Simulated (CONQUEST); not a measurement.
Run report: Ta, geometry relaxation (part 2 of 2)

The same run, continued: Ta (2 atoms in the cell); Kohn-Sham DFT of a periodic cell, PBE, PseudoDojo NC PBE, no spin polarisation (CONQUEST 1.3); 6×6×4 k-mesh, fermi-dirac of 0.1 eV. The structure derives from an entry of the Crystallography Open Database. It belongs to a series of runs on one base structure; here: atoms of the box moved at random by about 0.05 A.

Geometry of the input (Å; fractional positions):
```
2.9840  0.0000  0.0000
0.0000  2.9840  0.0000
0.0000  0.0000  4.2200
Ta 0.0030  0.0075  -0.0032
Ta 0.5054  0.5064  0.5041
```

Output, continued
```
    Force Residual:              0.00683465 Ha/A
    Maximum force:               0.00676838 Ha/A
    Force tolerance:             0.00188973 Ha/A
    Energy change:              -0.00002514 Ha
      single_step: initial energy is      -130.154904 Ha
      PulayMixSC: Starting Pulay mixing, A_up =  0.500 A_dn =  0.500
      PulayMixSC: Spin non-polarised calculation.
          Harris-Foulkes Energy            :      -130.154940021541449 Ha
          Free Energy (E-TS)               :      -130.158085596294825 Ha
      PulayMixSC: Pulay iteration     1 residual:              0.11629E-04
          Harris-Foulkes Energy            :      -130.154939770651197 Ha
          Free Energy (E-TS)               :      -130.158085450271528 Ha
      PulayMixSC: Pulay iteration     2 residual:              0.57459E-05
          Harris-Foulkes Energy            :      -130.154940022775122 Ha
          Free Energy (E-TS)               :      -130.158085760404703 Ha
      PulayMixSC: Pulay iteration     3 residual:              0.76028E-05
          Harris-Foulkes Energy            :      -130.154940155724489 Ha
          Free Energy (E-TS)               :      -130.158085901339518 Ha
      PulayMixSC: Pulay iteration     4 residual:              0.46923E-06
      PulayMixSC: Reached SCF tolerance of  0.46923E-06 after      4 iterations
      | Number of electrons      =        26.000030
      | GS Energy as E-(1/2)TS   =      -130.156513028532004 Ha
      | Free Energy as E-TS      =      -130.158085901339518 Ha
      |* Harris-Foulkes energy   =      -130.154940155724489 Ha
      |* DFT total energy        =      -130.154940155327097 Ha
      get_E_and_F: Change in energy during last step of electronic optimisation: -0.13295E-06

      force: Forces on atoms (Ha/A )
      force:  Atom   X              Y              Z
      force:     1   0.0009080593   0.0000510768   0.0048958392
      force:     2  -0.0003982786   0.0006737547  -0.0050373713

      force: Maximum force :        0.00503737(Ha/A ) on atom         2 in z direction
      force: Force Residual:        0.00503905 Ha/A
      force: Total stress:         -4.55039203     0.05672710    -0.00565340 GPa
                             0.05672710    -4.59832268    -0.00993882
                            -0.00565340    -0.00993882    -5.34274936
      force: Average pressure:      4.83048802 GPa

      Simulation cell dimensions:     2.9840 A  x     2.9840 A  x     4.2200 A

      Atomic coordinates (A )
         Atom         X         Y         Z  Species
            1    0.0196    0.0424    7.9625        1
            2    2.8485    2.8576    4.0065        1
    sqnm: search direction has magnitude          0.01583901

    GeomOpt - Iter:    3 MaxF:   0.00503737 Ha/A  E:    -130.15494016 Ha dE:    -0.00003572 Ha

    Force Residual:              0.00503905 Ha/A
    Maximum force:               0.00503737 Ha/A
    Force tolerance:             0.00188973 Ha/A
    Energy change:              -0.00003572 Ha
      single_step: initial energy is      -130.154940 Ha
      PulayMixSC: Starting Pulay mixing, A_up =  0.500 A_dn =  0.500
      PulayMixSC: Spin non-polarised calculation.
          Harris-Foulkes Energy            :      -130.154986486510182 Ha
          Free Energy (E-TS)               :      -130.158131205993328 Ha
      PulayMixSC: Pulay iteration     1 residual:              0.31455E-04
          Harris-Foulkes Energy            :      -130.154986045394423 Ha
          Free Energy (E-TS)               :      -130.158130902223803 Ha
      PulayMixSC: Pulay iteration     2 residual:              0.14954E-04
          Harris-Foulkes Energy            :      -130.154985930539482 Ha
          Free Energy (E-TS)               :      -130.158130874279607 Ha
      PulayMixSC: Pulay iteration     3 residual:              0.88676E-05
          Harris-Foulkes Energy            :      -130.154985832248201 Ha
          Free Energy (E-TS)               :      -130.158130774875275 Ha
      PulayMixSC: Pulay iteration     4 residual:              0.15532E-05
          Harris-Foulkes Energy            :      -130.154986292317091 Ha
          Free Energy (E-TS)               :      -130.158131225463478 Ha
      PulayMixSC: Pulay iteration     5 residual:              0.78409E-07
      PulayMixSC: Reached SCF tolerance of  0.78409E-07 after      5 iterations
      | Number of electrons      =        26.000032
      | GS Energy as E-(1/2)TS   =      -130.156558758890270 Ha
      | Free Energy as E-TS      =      -130.158131225463478 Ha
      |* Harris-Foulkes energy   =      -130.154986292317091 Ha
      |* DFT total energy        =      -130.154986292293131 Ha
      get_E_and_F: Change in energy during last step of electronic optimisation: -0.46007E-06

      force: Forces on atoms (Ha/A )
      force:  Atom   X              Y              Z
      force:     1   0.0004774319   0.0002684107   0.0000318182
      force:     2   0.0000171194   0.0005355913  -0.0001146828

      force: Maximum force :        0.00053559(Ha/A ) on atom         2 in y direction
      force: Force Residual:        0.00054832 Ha/A
      force: Total stress:         -4.55447105     0.05365587    -0.00117542 GPa
                             0.05365587    -4.60379602     0.00962928
                            -0.00117542     0.00962928    -5.21351033
      force: Average pressure:      4.79059246 GPa

      Simulation cell dimensions:     2.9840 A  x     2.9840 A  x     4.2200 A

      Atomic coordinates (A )
         Atom         X         Y         Z  Species
            1    0.0236    0.0429    0.0032        1
            2    2.8468    2.8608    3.9911        1
    sqnm: search direction has magnitude          0.00498140

    GeomOpt - Iter:    4 MaxF:   0.00053559 Ha/A  E:    -130.15498629 Ha dE:    -0.00004614 Ha

    Force Residual:              0.00054832 Ha/A
    Maximum force:               0.00053559 Ha/A
    Force tolerance:             0.00188973 Ha/A
    Energy change:              -0.00004614 Ha

    GeomOpt converged in    4 iterations
    sqnm: maximum force below threshold:      0.00054 Ha/A

    BIBLIOGRAPHY: Please consider citing the following references in the conquest.bib file

    CONQUEST:         Bowler2002pt, Miyazaki2004, Nakata2020
    Basis:            Bowler2019
    DM:               Bowler:2006xr
    Pseudopotentials: Hamann2013, Bowler2019
    XC functional:    Perdew1996
```

File coords.dat
```
    2.9839906170     0.0000000000     0.0000000000
    0.0000000000     2.9839906170     0.0000000000
    0.0000000000     0.0000000000     4.2200000000
2
  0.0088057563   0.0223500897  -0.0135715200 1 T T T
  1.5080670820   1.5110272007   2.1272682400 1 T T T
```

File coord_next.dat
```
      5.63892502706592413      0.00000000000000000      0.00000000000000000
      0.00000000000000000      5.63892502706592413      0.00000000000000000
      0.00000000000000000      0.00000000000000000      7.97464424943203465
       2
      0.02355730208034830      0.04288519552752267      0.00321040916477688     1  T  T  T
      2.84684930214551546      2.86079897550388251      3.99113835839238407     1  T  T  T
```

Trajectory as extended XYZ (Å, eV, eV/Å), 5 frames, from step=0 to step=4
```
2
Lattice="2.9840 0.0000 0.0000 0.0000 2.9840 0.0000 0.0000 0.0000 4.2200" Properties=species:S:1:pos:R:3:forces:R:3 step=0 energy=-3541.69344
Ta    0.0088    0.0223   -0.0136    0.0334  -0.0037   0.2569
Ta    1.5081    1.5110    2.1273   -0.0215   0.0214  -0.2545
2
Lattice="2.9840 0.0000 0.0000 0.0000 2.9840 0.0000 0.0000 0.0000 4.2200" Properties=species:S:1:pos:R:3:forces:R:3 step=1 energy=-3541.69469
Ta    0.0092    0.0223    4.2091    0.0312  -0.0018   0.2105
Ta    1.5078    1.5112    2.1246   -0.0183   0.0212  -0.2086
2
Lattice="2.9840 0.0000 0.0000 0.0000 2.9840 0.0000 0.0000 0.0000 4.2200" Properties=species:S:1:pos:R:3:forces:R:3 step=2 energy=-3541.69538
Ta    0.0094    0.0223    4.2107    0.0299  -0.0006   0.1842
Ta    1.5077    1.5114    2.1230   -0.0166   0.0205  -0.1835
2
Lattice="2.9840 0.0000 0.0000 0.0000 2.9840 0.0000 0.0000 0.0000 4.2200" Properties=species:S:1:pos:R:3:forces:R:3 step=3 energy=-3541.69635
Ta    0.0104    0.0225    4.2136    0.0247   0.0014   0.1332
Ta    1.5074    1.5122    2.1202   -0.0108   0.0183  -0.1371
2
Lattice="2.9840 0.0000 0.0000 0.0000 2.9840 0.0000 0.0000 0.0000 4.2200" Properties=species:S:1:pos:R:3:forces:R:3 step=4 energy=-3541.69760
Ta    0.0125    0.0227    0.0017    0.0130   0.0073   0.0009
Ta    1.5065    1.5139    2.1120    0.0005   0.0146  -0.0031
```

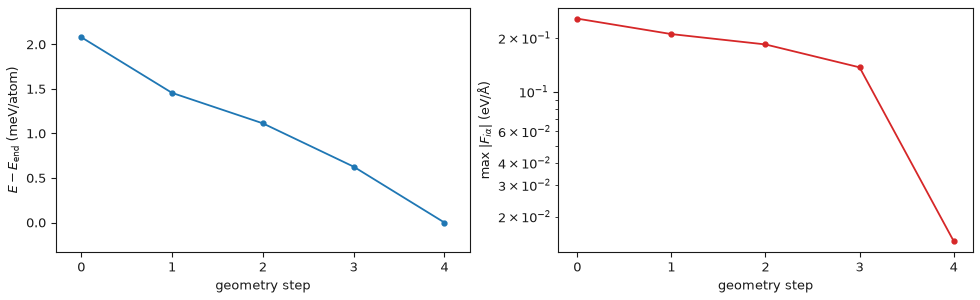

Progress of the relaxation, step by step (steps are counted from 0).

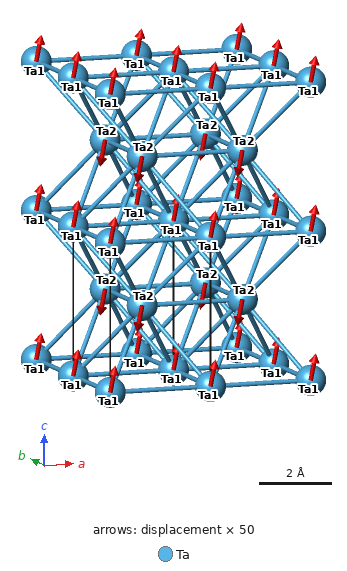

The starting structure with the displacements as red arrows, magnified 50 times (ball-and-stick view of the cell of the calculation, repeated 2 × 2 × 2, seen slightly off an axis). The largest moves, 0.016 Å, are those of Ta1 and Ta2. The lattice vectors keep their values. Distances before and after: Ta1–Ta2 3.011 → 2.986 Å. The space group (tolerance 0.01 Å) goes from C2/m (No. 12) to Fm-3m (No. 225). After 4 geometry steps the energy has fallen by 2.1 meV per atom. Largest force component: 0.26 eV/Å at the start, 0.015 eV/Å at the end. (Atoms are counted from 1 in the order of the input.)

Key numbers

```json
{"quantity": "outcome", "value": "converged"}
{"quantity": "space group (tolerance 0.01 Å)", "value": "C2/m (12) → Fm-3m (225)"}
{"quantity": "electrons treated", "value": "26"}
{"quantity": "free energy", "value": "−3541.7832 eV"}
{"quantity": "Fermi energy", "value": "−6.395 eV"}
{"quantity": "gap on the k-point mesh", "value": "none (metallic)"}
{"quantity": "pressure", "value": "4.79 GPa"}
{"quantity": "final volume", "value": "37.58 Å³"}
{"quantity": "largest force (length of the vector) at the end", "value": "0.015 eV/Å"}
{"quantity": "final cell", "value": "a = 2.984 Å, b = 2.984 Å, c = 4.220 Å, α = 90.00°, β = 90.00°, γ = 90.00°"}
```

Points of doubt noted for this run: output prints bohr positions as angstrom; small atomic basis. Spin–orbit coupling is left out, which matters for Ta.

Hardware: one thread of AMD EPYC 9R45 (Zen 5). The host was shared with other jobs.
